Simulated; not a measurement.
# Band-structure calculation, with input and output: Ti3C2

Ti3C2 (P6₃/mmc, 10 atoms in the cell), computed with DFT r2SCAN, scalar-relativistic, plane waves, PAW, no spin polarisation.

The structure derives from a Materials Project entry. Figures and captions count atoms from 1; the log counts them from 0 in places.

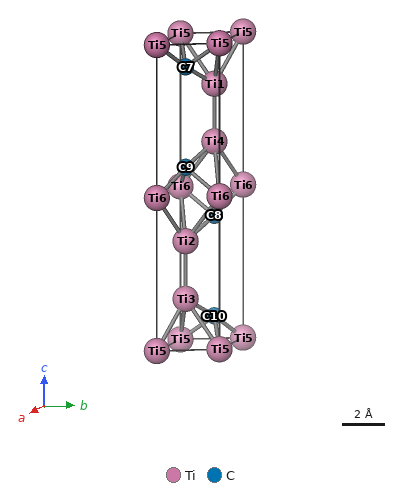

*The structure (ball-and-stick view of the cell of the calculation, seen slightly off an axis; atoms are numbered from 1 in the order of the input). An atom can appear more than once, as a periodic image.*

### Results in brief

| quantity | value |
| --- | --- |
| outcome | converged |
| space group (tolerance 0.01 Å) | P6₃/mmc (194) |
| electrons treated | 88 |
| free energy | −16041.1429 eV |
| Fermi energy | 13.748 eV |
| gap on the k-point mesh | none (metallic) |
| pressure | 0.00 GPa |
| largest force (length of the vector) | 0.002 eV/Å |
| hardware | 2 threads of Intel Xeon @ 2.50GHz (Skylake/Cascade Lake), 189 GiB of memory available, shared host |
| wall time | 4.2 min (CPU time 8.2 min) |
| peak memory | 1.3 GiB |

### Input file
```yaml
crystal:
  lattice:
    - [3.0640472894, 0.0, 0.0]
    - [-1.5320236447, 2.653542791, 0.0]
    - [0.0, 0.0, 15.1185180878]
  atoms:
    - { symbol: Ti, position: [0.3333333333, 0.6666666667, 0.8441961019] }
    - { symbol: Ti, position: [0.6666666667, 0.3333333333, 0.3441961019] }
    - { symbol: Ti, position: [0.6666666667, 0.3333333333, 0.1558038981] }
    - { symbol: Ti, position: [0.3333333333, 0.6666666667, 0.6558038981] }
    - { symbol: Ti, position: [0.0, 0.0, 0.0] }
    - { symbol: Ti, position: [0.0, 0.0, 0.5] }
    - { symbol: C, position: [0.6666666667, 0.3333333333, 0.914162628] }
    - { symbol: C, position: [0.3333333333, 0.6666666667, 0.414162628] }
    - { symbol: C, position: [0.6666666667, 0.3333333333, 0.585837372] }
    - { symbol: C, position: [0.3333333333, 0.6666666667, 0.085837372] }
basis:
  ecutwfc: 500
kpoints:
  mp_grid: { grid: [12, 12, 4] }
  band_path:
    path:
      - [[0.0, 0.0, 0.0], [0.5, 0.0, 0.0], [0.33333333, 0.33333333, 0.0], [0.0, 0.0, 0.0], [0.0, 0.0, 0.5], [0.5, 0.0, 0.5], [0.33333333, 0.33333333, 0.5], [0.0, 0.0, 0.5]]
      - [[0.5, 0.0, 0.5], [0.5, 0.0, 0.0]]
      - [[0.33333333, 0.33333333, 0.5], [0.33333333, 0.33333333, 0.0]]
    npoints: 14
hamiltonian:
  xc: r2scan
scf:
  occupations: { method: gaussian, width: 0.1 }
  n_extra_bands: 25
output:
  forces: true
  stress: true
  eigenvalues: true
  populations: true
  dos: { projected: true, de: 0.02, nscf_kmesh: { grid: [18, 18, 6] } }
  bader: true
  write_density: true
  write_potential: true
  elf: true
  volumetric_format: npy
```

Launch command:
```bash
dft run input.yaml --threads 2 --pin off --max-ram 5120MiB --backend cpu --events-out ev --progress --plain --runs-dir out
```

### Log
```
scf.n_extra_bands = 25 over 44 filled bands (N_el = 88.0): the run solves 69 bands
Engine: dft, x86_64-unknown-linux-gnu
Pseudopotentials: kind: paw
Pseudopotential: Ti, paw, valence charge 12, recommended cutoff 500 eV (meta_gga), Ti.paw
Pseudopotential: C, paw, valence charge 4, recommended cutoff 500 eV (meta_gga), C.paw
Functional definition: r2SCAN
  parameter k0 = 0.174
  parameter k1 = 0.065
  parameter a1 = 4.9479
  exchange = r2scan_x(k0 = k0, k1 = k1, a1 = a1)
  correlation = r2scan_c
Crystal: 10 atoms, lattice volume = 122.922 Å³
Basis set: ecut = 500 eV, 3151 PW (Γ), exchange–correlation on 96×96×480 points (64 copies of the dense FFT grid, shifted against one another)
Bands: 69, of which v1, the nominal top of the filled ones, is band 44 counted from 1 (43 counted from 0)
Symmetry: 24 space group operations
Space group: P63/mmc (ITA 194), of the structure as read, at distance tolerance 5.0e-5 Å
k-points: 57 of 576
Non-local potential: Ti, projectors of the file, l = 0: 3, l = 1: 2, l = 2: 3, l = 3: 1
Non-local potential: C, projectors of the file, l = 0: 2, l = 1: 2, l = 2: 1
PAW form: soft (Blöchl's): semilocal exchange-correlation on the pseudo side does not see the compensation charge
PAW frozen core: Ti, regenerated for the run's functional (the file was generated under x = pbe(κ = 0.804, μ = 0.2195149727645171), c = pbe(β = 0.06672455060314922))
PAW frozen core: C, regenerated for the run's functional (the file was generated under x = pbe(κ = 0.804, μ = 0.2195149727645171), c = pbe(β = 0.06672455060314922))
PAW one-centre angular grid: Ti, 590 points (default); XC on 160 Gauss nodes
PAW one-centre angular grid: C, 302 points (default); XC on 239 of its mesh's 2573 points in the sphere
Initial density: superposition of atomic densities (neutral atoms: chi_scale 0, normalization atom), corrected by the library's trained network
Initial wavefunctions: pseudopotential atomic-orbital guess
Functional: x = r2scan, c = r2scan; τ floored in thin density (d = 2e-4 eV/Å³)
SCF iter   1: F=—  HF=-16040.915669 eV  |F-HF|=—  |Δ(HF+E_count)|=         —  Δρ=1.75e-2  dr2=3.93e-1  dr2_τ=6.43e-1  ethr=1.77e-3  ⟨swp⟩=5.0  Hψ=15260  notcnv=0  defer=119
preconditioner: auto → Kerker (q_TF=auto, 2.580 Å⁻¹)  [metal: Δε(μ)=0.041 eV  Ē_g=7.915 eV  σ=0.100 eV  W_gap=0.23  n_scr=42 (ndim 8)  ℏωp=21.2 eV  f_vac=0.000  D(μ)=2.20/eV (n_scr^D=8)]
SCF iter   2: F=—  HF=-16041.128971 eV  |F-HF|=—  |Δ(HF+E_count)|=   2.13e-1  Δρ=6.23e-3  dr2=3.63e-2  dr2_τ=6.72e-3  ethr=4.46e-4  ⟨swp⟩=3.0  Hψ=7450  notcnv=0  defer=1004
SCF iter   3: F=—  HF=-16041.137544 eV  |F-HF|=—  |Δ(HF+E_count)|=   8.57e-3  Δρ=3.62e-3  dr2=1.25e-2  dr2_τ=6.40e-4  ethr=4.12e-5  ⟨swp⟩=2.0  Hψ=3501  notcnv=0  defer=1004
SCF iter   4: F=—  HF=-16041.143563 eV  |F-HF|=—  |Δ(HF+E_count)|=   6.02e-3  Δρ=2.00e-3  dr2=1.07e-2  dr2_τ=5.26e-4  ethr=1.42e-5  ⟨swp⟩=2.0  Hψ=4171  notcnv=0  defer=1004
SCF iter   5: F=—  HF=-16041.142956 eV  |F-HF|=—  |Δ(HF+E_count)|=   6.08e-4  Δρ=5.44e-4  dr2=4.64e-4  dr2_τ=1.16e-5  ethr=1.21e-5  ⟨swp⟩=2.0  Hψ=3530  notcnv=0  defer=1004
SCF iter   6: F=—  HF=-16041.143025 eV  |F-HF|=—  |Δ(HF+E_count)|=   6.98e-5  Δρ=1.68e-4  dr2=9.10e-5  dr2_τ=4.83e-6  ethr=5.28e-7  ⟨swp⟩=2.0  Hψ=4045  notcnv=0  defer=1004
SCF iter   7: F=—  HF=-16041.142933 eV  |F-HF|=—  |Δ(HF+E_count)|=   9.22e-5  Δρ=7.42e-5  dr2=2.38e-5  dr2_τ=2.69e-7  ethr=1.03e-7  ⟨swp⟩=1.0  Hψ=3933  notcnv=0  defer=1004
SCF iter   8: F=—  HF=-16041.142933 eV  |F-HF|=—  |Δ(HF+E_count)|=   2.96e-9  Δρ=1.62e-5  dr2=1.01e-6  dr2_τ=1.99e-8  ethr=2.70e-8  ⟨swp⟩=2.0  Hψ=3773  notcnv=0  defer=1004
SCF iter   9: F=—  HF=-16041.142933 eV  |F-HF|=—  |Δ(HF+E_count)|=   2.92e-8  Δρ=6.00e-6  dr2=1.02e-7  dr2_τ=2.65e-9  ethr=1.15e-9  ⟨swp⟩=2.0  Hψ=3834  notcnv=0  defer=1004
SCF iter  10: F=-16041.142933 eV  HF=-16041.142933 eV  |F-HF|=2.87e-9  |Δ(HF+E_count)|=   9.65e-9  Δρ=1.38e-6  dr2=4.84e-9  dr2_τ=1.02e-10  ethr=1.14e-10  ⟨swp⟩=12.5  Hψ=22994  notcnv=0
SCF 1 converged in 10 iterations: F = -16041.142933 eV  dr2 = 4.84e-9
  greatest PAW one-centre occupation: 1.001 electrons in one spin orbital (limit 2), on the Ti atom at site 4 (counted from 0), in its partial waves of l = 1
```

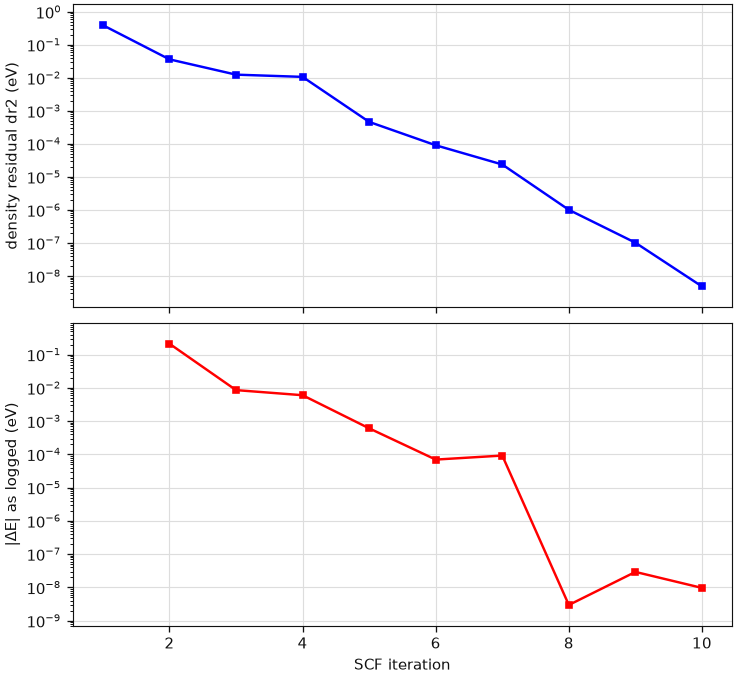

*Convergence of the self-consistent field: density residual dr2 and size of the energy change against the SCF iteration.*

The residual falls at every step.

```
NSCF: frozen V_eff on 129 k-points
NSCF: frozen V_eff on 148 k-points
SCF converged after 10 iterations
Free energy (F): -16041.142933 eV
Harris-Foulkes:  -16041.142933 eV  (|F-HF|=2.87e-9)
Internal energy: -16041.131224 eV  (E = F + TS)
E sigma→0 (E₀):  -16041.137079 eV
Entropy (-TS):   -0.011709 eV (-1.171 meV/atom)
Fermi energy:    13.748425 eV
--- Per-component energies (eV) ---
  E_band       = -939.032384
  E_kinetic    = 2000.734144
  E_local      = -5726.852880  (includes V_loc(G=0)·N_el)
  E_nonlocal   = 140.947866
  E_hartree    = 2373.938410
  E_xc         = -755.140589
  E_vxc        = -1069.158173  (∫ρ·V_xc dr)
  E_paw        = -6739.628084  (= ΣΔE_a)
  E_vpaw       = -1101.112606  (= ΣTr[D̂ρ^β])
  E_aug_tail   = 0.000563  (compensation charges beyond the density's cutoff)
  E_vtau       = 68.529463  (kinetic-family band-sum trace: ∫τ·v_τ [+ j·A + Jᵃ·Aᵃ] dr)
  E_ewald      = -7333.510816
  E_core_change = -1.619838  (= ΣΔE_core)
  E_smearing   = -0.011709  (= −TS)
  E_closure    = 0.000000  (closes the sum)
  Σ components = -16041.142933   (vs F -16041.142933, Δ=0.00e0)
--- Forces (eV/Å), atoms counted from 1 ---
  atom   1  Ti     0.00000000    -0.00000000     0.00063142
  atom   2  Ti     0.00000000     0.00000000     0.00063142
  atom   3  Ti     0.00000000     0.00000000    -0.00063142
  atom   4  Ti     0.00000000    -0.00000000    -0.00063142
  atom   5  Ti     0.00000000    -0.00000000     0.00000000
  atom   6  Ti    -0.00000000     0.00000000     0.00000000
  atom   7  C      0.00000000     0.00000000    -0.00161360
  atom   8  C     -0.00000000    -0.00000000    -0.00161360
  atom   9  C     -0.00000000     0.00000000     0.00161360
  atom  10  C     -0.00000000    -0.00000000     0.00161360
  max |Σ_I F_I| component: 1.02e-16 eV/Å
--- Stress (GPa, compression-positive) ---
       -0.011947      -0.000000       0.000000
        0.000000      -0.011947       0.000000
        0.000000       0.000000       0.021179
  P = ⅓ Tr σ = -0.0009 GPa (-0.009 kbar)
--- Band table (eV; the first three rows and the last of 57) ---
  k-point 0: bands = ["-45.7306", "-45.7208", "-45.7059", "-45.6945", "-45.5429", "-45.5412", "-21.2940", "-21.1613", "-21.1520", "-20.9468", "-20.7279", "-20.7214", "-20.7214", "-20.7167", "-20.7167", "-20.7027", "-20.7027", "-20.6974", "-20.6974", "-20.6550", "-20.5562", "-20.5562", "-20.5556", "-20.5556", "0.6837", "0.7581", "2.1295", "2.2653", "7.3802", "7.8269", "9.5931", "10.4109", "10.4109", "10.4531", "10.4531", "10.6387", "11.3198", "11.5926", "11.5926", "11.6857", "11.6857", "11.8695", "14.0191", "14.1519", "14.1519", "14.2890", "14.2890", "14.2928", "15.0782", "15.0782", "15.1021", "15.1021", "15.3361", "15.3361", "15.5601", "15.5601", "16.2214", "16.2214", "16.5322", "16.5322", "17.2273", "17.2912", "17.6638", "17.9008", "18.6907", "18.6907", "19.0267", "19.0267", "20.7106"]
  k-point 1: bands = ["-45.7296", "-45.7230", "-45.7035", "-45.6958", "-45.5426", "-45.5414", "-21.2846", "-21.2134", "-21.0917", "-20.9706", "-20.7209", "-20.7209", "-20.7176", "-20.7176", "-20.7134", "-20.7017", "-20.7017", "-20.6980", "-20.6980", "-20.6632", "-20.5561", "-20.5561", "-20.5557", "-20.5557", "0.6939", "0.7465", "2.1499", "2.2459", "7.4343", "7.7454", "9.7287", "10.4168", "10.4168", "10.4277", "10.4466", "10.4466", "11.4712", "11.6063", "11.6063", "11.6722", "11.6722", "11.8241", "14.0567", "14.1685", "14.1685", "14.2503", "14.2643", "14.2643", "15.1111", "15.1111", "15.1178", "15.1178", "15.3342", "15.3342", "15.4961", "15.4961", "16.2812", "16.2812", "16.4954", "16.4954", "17.2314", "17.2747", "17.7043", "17.8697", "18.7380", "18.7380", "18.9747", "18.9747", "20.7861"]
  k-point 2: bands = ["-45.7267", "-45.7267", "-45.6992", "-45.6992", "-45.5420", "-45.5420", "-21.2571", "-21.2571", "-21.0260", "-21.0260", "-20.7194", "-20.7194", "-20.7194", "-20.7194", "-20.6997", "-20.6997", "-20.6997", "-20.6997", "-20.6855", "-20.6855", "-20.5559", "-20.5559", "-20.5559", "-20.5559", "0.7195", "0.7195", "2.1984", "2.1984", "7.5770", "7.5770", "10.0540", "10.0540", "10.4314", "10.4314", "10.4314", "10.4314", "11.6394", "11.6394", "11.6394", "11.6394", "11.6861", "11.6861", "14.1511", "14.1511", "14.2126", "14.2126", "14.2126", "14.2126", "15.1408", "15.1408", "15.1408", "15.1408", "15.3813", "15.3813", "15.3813", "15.3813", "16.3984", "16.3984", "16.3984", "16.3984", "17.2474", "17.2474", "17.7912", "17.7912", "18.8541", "18.8541", "18.8541", "18.8541", "20.9617"]
  k-point 56: bands = ["-45.6649", "-45.6649", "-45.6397", "-45.6397", "-45.4975", "-45.4975", "-21.1203", "-21.1203", "-21.0356", "-21.0356", "-21.0347", "-21.0347", "-20.9937", "-20.9937", "-20.9456", "-20.9456", "-20.9362", "-20.9362", "-20.7658", "-20.7658", "-20.7316", "-20.7316", "-20.6920", "-20.6920", "2.9795", "2.9795", "2.9868", "2.9868", "8.6857", "8.6857", "9.4446", "9.4446", "9.5737", "9.5737", "9.8148", "9.8148", "10.4832", "10.4832", "10.6813", "10.6813", "12.6184", "12.6184", "13.1821", "13.1821", "14.2535", "14.2535", "14.4955", "14.4955", "15.0397", "15.0397", "15.9827", "15.9827", "16.3617", "16.3617", "16.7167", "16.7167", "16.7979", "16.7979", "16.9265", "16.9265", "17.9417", "17.9417", "18.5663", "18.5663", "18.6922", "18.6922", "19.3549", "19.3549", "19.4920"]
--- Löwdin populations: 10 sites ---
  site symbol       q [e]
     0     Ti     11.3958
     1     Ti     11.3958
     2     Ti     11.3958
     3     Ti     11.3958
     4     Ti     11.1718
     5     Ti     11.1718
     6      C      4.8815
     7      C      4.8815
     8      C      4.8815
     9      C      4.8815
  spilling = 0.006218 (of n_electrons = 88.000000)
--- Bader charges: 10 sites ---
  site symbol  charge [e]  shift [e]
     0     Ti      1.1477     0.0001
     1     Ti      1.1477     0.0001
     2     Ti      1.1477     0.0001
     3     Ti      1.1476     0.0001
     4     Ti      1.7327     0.0010
     5     Ti      1.7327     0.0010
     6      C     -2.0140     0.0003
     7      C     -2.0140     0.0003
     8      C     -2.0140     0.0003
     9      C     -2.0140     0.0003
  estimated error of the sums over rays = 6.0e-4 e
```

### File bader_charges.tsv
```
# site	symbol	x_ang	y_ang	z_ang	partial_charge_e	electrons	volume_ang3	relative_density_drop	shared_charge_e	partial_wave_shift_e
# quadrature_error_electrons = 6.0e-4
0	Ti	0.0000	1.7690	12.7630	1.14767	20.85233	13.49	-	1.14767	0.00014
1	Ti	1.5320	0.8845	5.2037	1.14765	20.85235	13.49	-	1.14765	0.00014
2	Ti	1.5320	0.8845	2.3555	1.14765	20.85235	13.49	-	1.14765	0.00014
3	Ti	0.0000	1.7690	9.9148	1.14765	20.85235	13.49	-	1.14765	0.00014
4	Ti	0.0000	0.0000	0.0000	1.73270	20.26730	7.99	-	1.73270	0.00097
5	Ti	0.0000	0.0000	7.5593	1.73271	20.26729	7.98	-	1.73271	0.00097
6	C	1.5320	0.8845	13.8208	-2.01400	8.01400	13.25	-	-2.01400	0.00034
7	C	0.0000	1.7690	6.2615	-2.01398	8.01398	13.25	-	-2.01398	0.00034
8	C	1.5320	0.8845	8.8570	-2.01403	8.01403	13.25	-	-2.01403	0.00034
9	C	0.0000	1.7690	1.2977	-2.01404	8.01404	13.25	-	-2.01404	0.00034
```

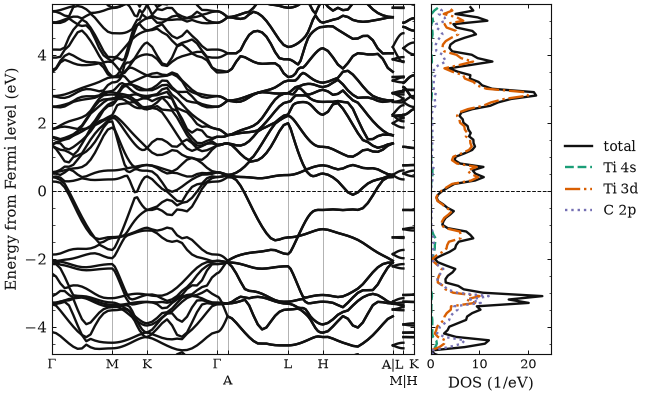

*Band structure along Γ–M–K–Γ–A–L–H–A|L–M|H–K and density of states (projected on Löwdin-orthogonalised atomic shells), with energies from the Fermi level.*

Bands cross the Fermi level: a metal at this level of theory.

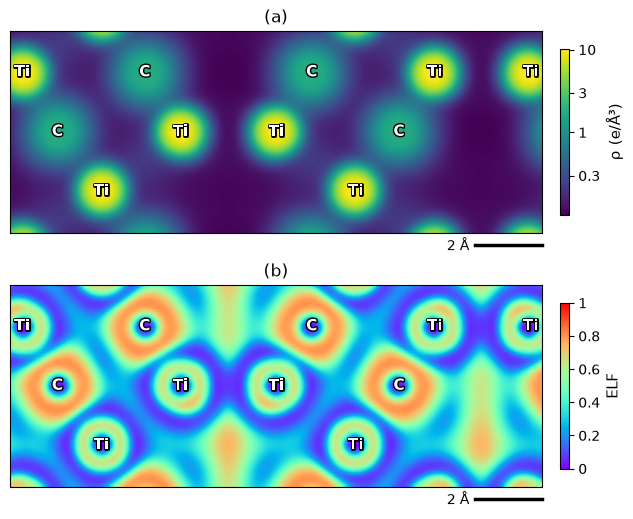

*(a) valence charge density (pseudo); (b) ELF on the (110) plane of the conventional cell.*

Atoms in the plane: Ti and C. Ti–C (2.06 Å): the density is about 0.64 e/Å³ at the midpoint; the ELF is about 0.30 at the midpoint (a polar contact without a shared pair, in a metal). Ti–Ti (2.85 Å): ρ is about 0.12 e/Å³ halfway; the ELF is about 0.05 at the midpoint; no shared electron pair. Ti–C (2.19 Å): ρ at the midpoint is about 0.47 e/Å³; the ELF is about 0.25 at the midpoint; no shared pair; the contact is polar. Ti–Ti (2.95 Å): ρ is about 0.22 e/Å³ halfway; the ELF is about 0.20 at the midpoint (no shared electron pair). Away from the nuclei the density in this plane falls to 0.1 e/Å³ at its lowest.The strong features right at Ti lie inside the PAW spheres (semicore, d or f shells) and say nothing about bonding. The plotted fields are those of the smooth pseudo-waves, so they aren't physical inside the PAW spheres.

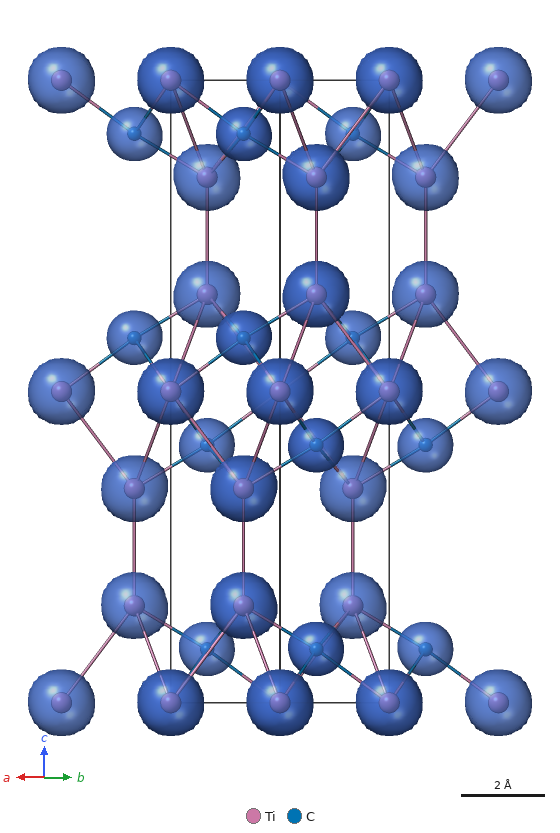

*Isosurface of the valence pseudo-density at 1 e/Å³ (blue), seen along [110]. Sticks mark near contacts. The outline is the cell set on symmetry axes.*

At this value the density breaks into separate islands; it holds about 65 % of the electrons treated as valence (semicore included). It is pinched off along the Ti–C (2.06 Å), Ti–Ti (2.85 Å), Ti–C (2.19 Å) and Ti–Ti (2.95 Å) contacts. On the grid the lowest density along these lines, outside the cores, is 0.64 e/Å³ (Ti–C, 2.06 Å), 0.12 e/Å³ (Ti–Ti, 2.85 Å), 0.47 e/Å³ (Ti–C, 2.19 Å) and 0.22 e/Å³ (Ti–Ti, 2.95 Å).
